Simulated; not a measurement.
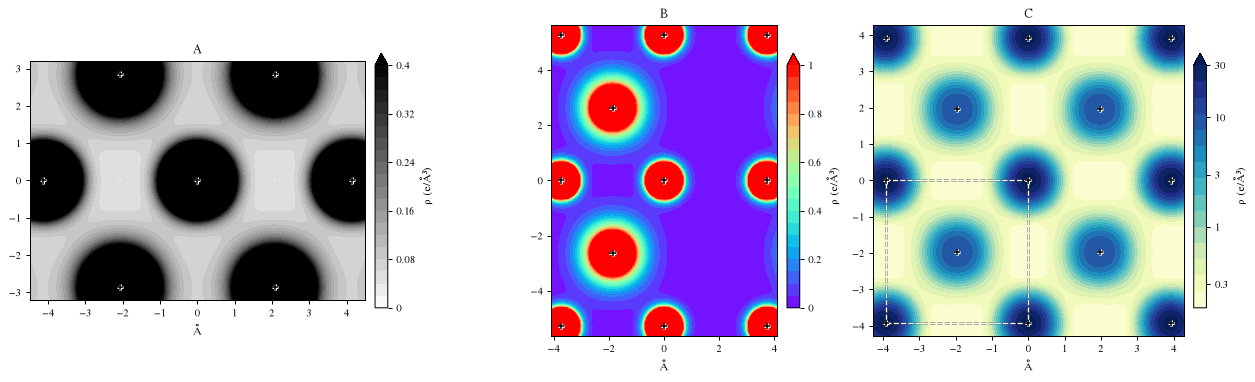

The valence charge density (pseudo) of 3 systems, each on a plane through atoms (crosses mark nuclei in the plane).

The calculation used DFT PBEsol, scalar-relativistic, plane waves, PAW.

System 1: HfIr3, the (001) plane of the conventional cell. Space group Pm-3m; computed without spin polarisation.

```
Hf Ir
1.0
     3.92368    0.00000    0.00000
     0.00000    3.92368    0.00000
     0.00000    0.00000    3.92368
Hf Ir
1 3
Direct
  0.00000 0.00000 0.00000
  0.00000 0.50000 0.50000
  0.50000 0.00000 0.50000
  0.50000 0.50000 0.00000
```

System 2: SrTl, the (101̄) plane of the conventional cell. Space group P4/mmm; changed on purpose from its base cell (biaxial strain in the a-b plane, c and atoms relaxed: +3.0 %); computed without spin polarisation.

System 3: Na2Te, the (101̄) plane of the conventional cell. Space group Fm-3m; changed on purpose from its base cell (equal strain along all axes, cell held, atoms relaxed: +3.0 %).

> Which map belongs to which system?

Panel A is system 2, SrTl: the plane holds Sr and Tl. Sr–Tl (3.53 Å): ρ is about 0.09 e/Å³ halfway. Panel B is system 3, Na2Te: the plane holds Na and Te. Na–Te (3.23 Å): ρ is about 0.14 e/Å³ halfway, with its minimum of 0.07 e/Å³ about 1.2 Å from Na. Panel C is system 1, HfIr3: the plane holds Hf and Ir. Hf–Ir (2.77 Å): ρ is about 0.36 e/Å³ halfway.

Wall times: PBEsol single point (6 atoms), 18 s; PBEsol cell relaxation (2 runs, 2 to 4 atoms), 33 to 50 s each. They ran on one thread of various Arm Neoverse and Intel Xeon processors. Launch command: `dft run input.yaml --threads 1 --pin off --max-ram 2560MiB --backend cpu --events-out ev --progress --plain --runs-dir out`. Each time covers all that its run computed. The hosts were shared, so the times are rough. The program was a development build.
